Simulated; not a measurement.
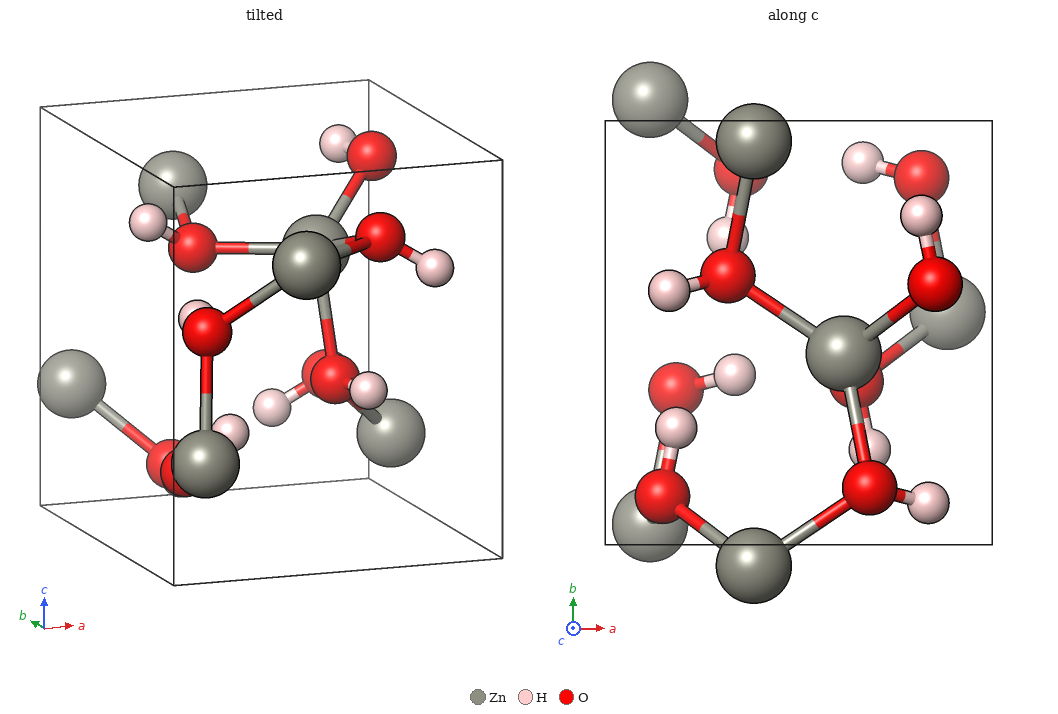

Ball-and-stick representation of a periodic structure, projected slightly off an axis and along the c axis. The edges of the conventional unit cell are marked.

Cell dimensions are a = 5.438 Å, b = 5.958 Å, c = 6.338 Å, α = 90.00°, β = 90.00°, γ = 90.00°.

Connected in the drawing: H–O up to 1.27 Å, O–Zn up to 2.44 Å (cut-off distances).

### What composition does the cell have?

ZnH2O2. The cell holds 4 Zn, 8 H, 8 O, counting shared atoms by their share.

### Which of the 230 space groups is it?

P2_12_12_1 (No. 19), with Zn on 4a, H on 4a, H on 4a, O on 4a and O on 4a.

### What is the coordination of O?

Two Zn and one H in a trigonal pyramidal arrangement (about 2.0 Å to Zn, 1.0 Å to H).

### What does the coordination shell of H look like?

One O at about 1.0 Å.

### What kind of network do the bonds form?

The bonds build a three-dimensional framework.

The structure comes from a structure listed in the Materials Project. Earlier steps of the study may have refined or changed the cell and positions. The program was used for an electronic-structure calculation on it.

At this level of theory the cell isn't at rest (stretched, at -5 GPa), so its distances can differ from those at equilibrium, the more so the softer the solid.

Run time: the run behind this (20 atoms in its input) took 1.7 min (wall time) on one thread of Arm Neoverse V1. Command: `dft run input.yaml --threads 1 --pin off --max-ram 2560MiB --backend cpu --events-out ev --progress --plain --runs-dir out`. The host was shared, and the program was a development build.
